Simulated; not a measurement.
CdO

Input file:

```
crystal:
  lattice:
    - [-0.0388231923, 2.1670400056, 2.1670400056]
    - [2.1670400056, -0.0388231923, 2.1670400056]
    - [2.1670400056, 2.1670400056, -0.0388231923]
  atoms:
    - { symbol: Cd, position: [0.0, 0.0, 0.0] }
    - { symbol: O, position: [0.5, 0.5, 0.5] }
basis:
  ecutwfc: 520.0
kpoints:
  mp_grid: { grid: [18, 18, 18] }
hamiltonian:
  xc: lda
  pseudopotentials: { kind: paw }
scf:
  occupations: { method: gaussian, width: 0.15 }
output:
  forces: true
  stress: true
  eigenvalues: true
  write_density: true
  write_potential: true
  elf: true
  volumetric_format: npy
```

Run with:

```sh
dft run input.yaml --threads 1 --pin off --max-ram 2048MiB --backend cpu --events-out ev --progress --plain --runs-dir out
```

Below, planes, directions and counts refer to the conventional cell (a = 3.12 Å, b = 3.12 Å, c = 7.44 Å, α = 90.00°, β = 90.00°, γ = 120.00°).

Space group R-3m; computed pressure about 43 GPa in this cell.

All numbers below come from DFT LDA, scalar-relativistic, plane waves, PAW.

Q: Predict the valence pseudo-density and electron localisation function between the atoms.

A: Cd–O (2.19 Å): ρ at the midpoint is about 0.53 e/Å³; the ELF peaks at about 0.80 in the valence shell of O, 0.6 Å from its nucleus, and drops to about 0.10 between the two atoms (no shared electron pair shows on this line).

Q: Metal or insulator at this level of theory?

A: It has no gap at the Fermi level in this calculation.

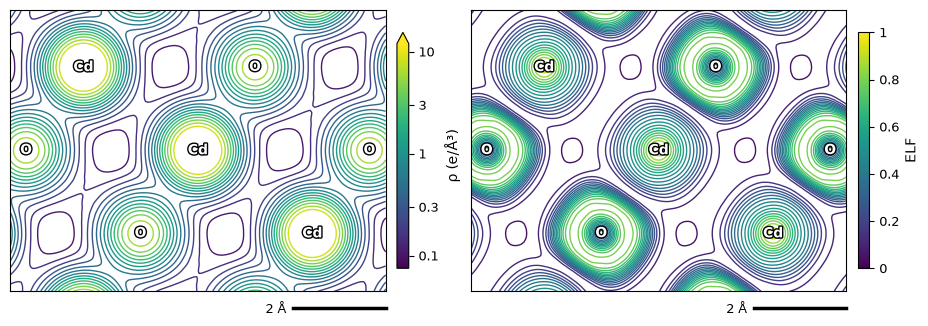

Computed valence pseudo-density and electron localisation function on the (110) plane of the conventional cell, in this order. 

The density is the valence pseudo-density of a PAW calculation; it isn't the true density close to the nuclei.

Timing: the LDA single point behind this (2 atoms in its input) needed 27 s of wall time on one thread of Arm Neoverse N1, with a peak memory of 0.47 GiB. The host was shared with other jobs. The program was a development build.
